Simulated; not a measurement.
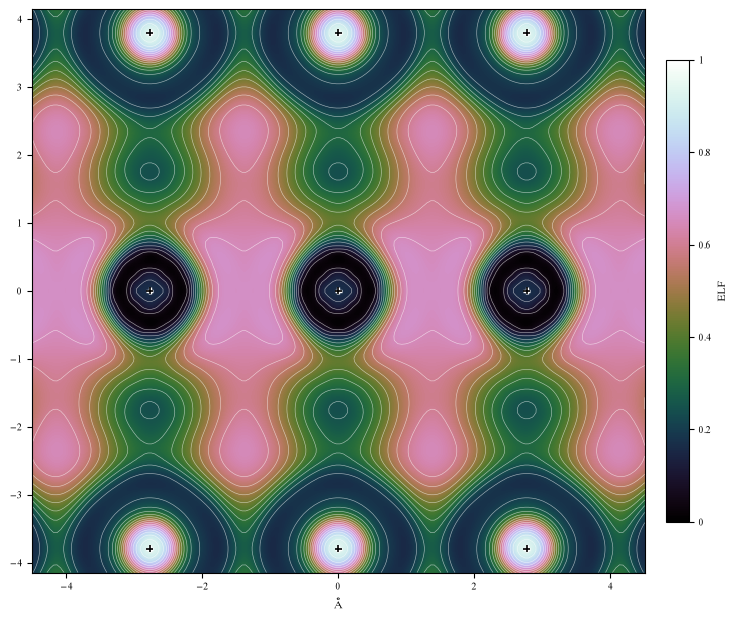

The electron localisation function on a plane through atoms (crosses mark nuclei in the plane).

Computed with an electronic-structure code, DFT r2SCAN, scalar-relativistic, plane waves, PAW.

Candidates:
A. HgPt, a = 2.97 Å, b = 2.97 Å, c = 3.83 Å, α = 90.00°, β = 90.00°, γ = 90.00°. Space group P4/mmm; computed pressure about 8 GPa in this cell.
B. Al₃Cu, a = 2.77 Å, b = 2.77 Å, c = 7.59 Å, α = 90.00°, β = 90.00°, γ = 90.00°. Space group P4/mmm; a structure from a database of computed crystals, not necessarily the ambient phase; computed without spin polarisation.

Question: Which system is this?

Answer: Candidate B: Al₃Cu on the (100) plane of the conventional cell, which holds Al and Cu. Al–Al (2.77 Å): the ELF peaks at about 0.65 between the atoms. Cu–Cu (2.77 Å): the ELF is about 0.30 at the midpoint: no localised pair shows between them.

Timing: of two timed runs behind this (inputs of 2 to 4 atoms), the shorter took 28 s of wall time and the longer 41 s, on one thread of AMD EPYC 9R45 (Zen 5) or Arm Neoverse V1. The hosts were shared, and the program was a development build.
